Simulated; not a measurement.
Here is a crystal structure:

```yaml
crystal:
  lattice:
    - [4.55267, 0.00000, 0.00000]
    - [0.00000, 4.55267, 0.00000]
    - [0.00000, 0.00000, 6.31220]
  atoms:
    - { symbol: K, position: [0.00000, 0.00000, 0.00000] }
    - { symbol: Cl, position: [0.00000, 0.00000, 0.50000] }
    - { symbol: K, position: [0.50000, 0.50000, 0.50000] }
    - { symbol: Cl, position: [0.50000, 0.50000, 0.00000] }
```

Question: What crystal do these data define?

Answer: The formula is KCl. The symmetry is that of I4/mmm (No. 139), on a body-centred tetragonal lattice. Counting shared atoms by their share gives 2 K, 2 Cl, or 4 atoms. The coordination shell of K holds six Cl in an octahedral arrangement at 3.16 to 3.22 Å. The neighbours of Cl are six K in an octahedral arrangement at 3.16 to 3.22 Å. The bonds build a three-dimensional framework.

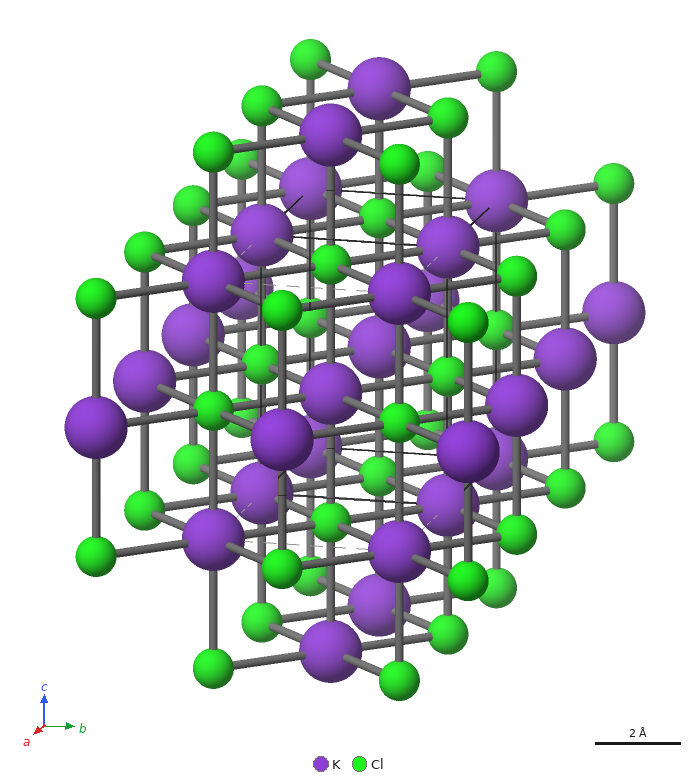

The figure gives a ball-and-stick picture of the atoms, viewed slightly off an axis. A block of 2×1×1 cells is shown, with one conventional unit cell in solid outline. Bonds that leave the box are completed with the atoms at their other ends. Colours: potassium purple, chlorine green.

Source of the structure: a measured structure from the Crystallography Open Database. The cell was then strained or its atoms displaced on purpose. It was run through an electronic-structure code as a DFT input.

Timing: the run behind this (2 atoms in its input) took 2.6 s of wall time on one thread of Intel Xeon 6975P-C (Granite Rapids), with a peak memory of 0.41 GiB. Command: `dft run input.yaml --threads 1 --pin off --max-ram 3072MiB --backend cpu --events-out ev --progress --plain --runs-dir out`. The host was shared with other jobs. The program was a development build.
